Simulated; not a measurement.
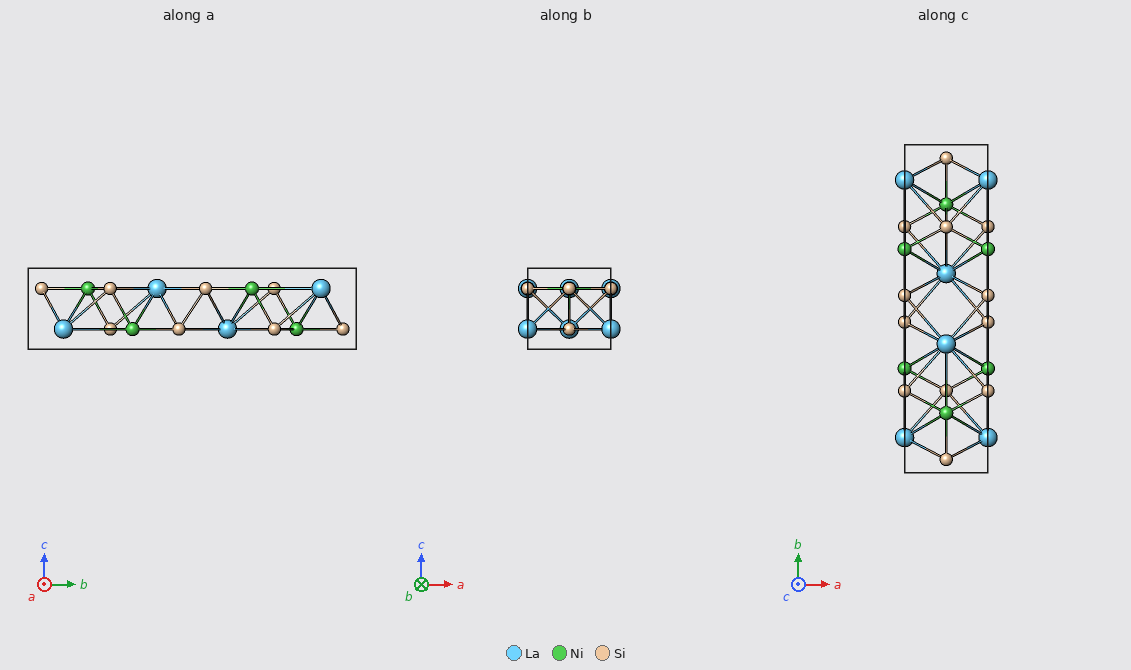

The figure gives a ball-and-stick picture of the atoms, viewed along the a axis, along the b axis and along the c axis. The parallelepiped is the conventional unit cell.

The lattice constants are a = 4.229 Å, b = 16.643 Å, c = 4.117 Å, α = 90.00°, β = 90.00°, γ = 90.00°.

Contacts drawn as bonds: La–Ni up to 3.61 Å, La–Si up to 3.96 Å, Ni–Si up to 2.96 Å, Si–Si up to 2.58 Å (cut-off distances).

### Count the atoms and give the formula.

LaSi2Ni. The cell holds 4 La, 8 Si, 4 Ni, counting shared atoms by their share.

### Identify the Bravais lattice.

Base-centred orthorhombic.

### What space-group symmetry does the structure have?

Cmcm (No. 63), with La on 4c, Ni on 4c, Si on 4c and Si on 4c.

### What extended units do the bonds make?

The bonds build a three-dimensional framework.

The structure comes from a structure listed in the Materials Project. Earlier steps of the study, as a rule a relaxation of our own, may have changed the cell and positions, so they can lie some per cent off the listed ones. It was run through an electronic-structure code as a DFT input.

Timing: the PBE single point behind this (16 atoms in its input) needed 9 s of wall time on 8 threads of Arm Neoverse N1, with a peak memory of 1.6 GiB. Command: `dft run input.yaml --threads 8 --pin off --max-ram 14336MiB --backend cpu --events-out ev --progress --plain --runs-dir out`. The host was shared, so the time is rough. The program was a development build.
